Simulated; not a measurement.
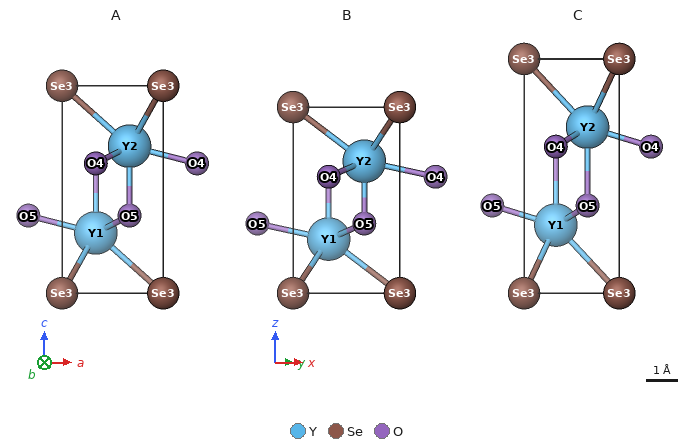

Energy scan for a crystal of Y2SeO2 (P-3m1), in which the ratio of the cell's length along z to its lengths across, counted as 1 for the reference, is changed at fixed volume (a c/a path), with the atoms kept at their fractional coordinates. x, y and z are the Cartesian axes of the input. The picture is a ball-and-stick view of the cell of the calculation, seen along the b axis.

Theory: DFT PBE, scalar-relativistic, plane waves, PAW. (plane-wave cutoff 420 eV; k-point mesh 9 × 9 × 6; occupations gaussian; smearing width 0.05 eV; no spin polarisation). Energies (free energies at the smearing named) are counted from the cell as listed in its source, which wasn't relaxed.

Rank the frames from lowest to highest energy.

Lowest first: A (the relative ratio 1.00, 0.0 meV/atom), B (the relative ratio 0.85, 124.3 meV/atom), C (the relative ratio 1.20, 157.3 meV/atom). Over the whole scan: the lowest computed point lies at the relative ratio 1.00 (0.0 meV/atom). The end points stand at 124.3 meV/atom (0.85) and 157.3 meV/atom (1.20). The unrelaxed reference is under a pressure of 1.5 GPa. The distortion keeps the space group P-3m1. At the relative ratio 1.20 the cell of the drawing goes a 3.831 → 3.605 Å, b 3.831 → 3.605 Å, c 6.799 → 7.678 Å.

Time and hardware: 7 of the runs behind this (PBE single point; inputs of 5 atoms) needed 15 to 21 s of wall time each (median 16 s), on one thread of Arm Neoverse N1. Launch command: `dft run input.yaml --threads 1 --pin off --max-ram 1228MiB --backend cpu --events-out ev --progress --plain --runs-dir out`. The hosts were shared, so the times are rough. The program was a development build.
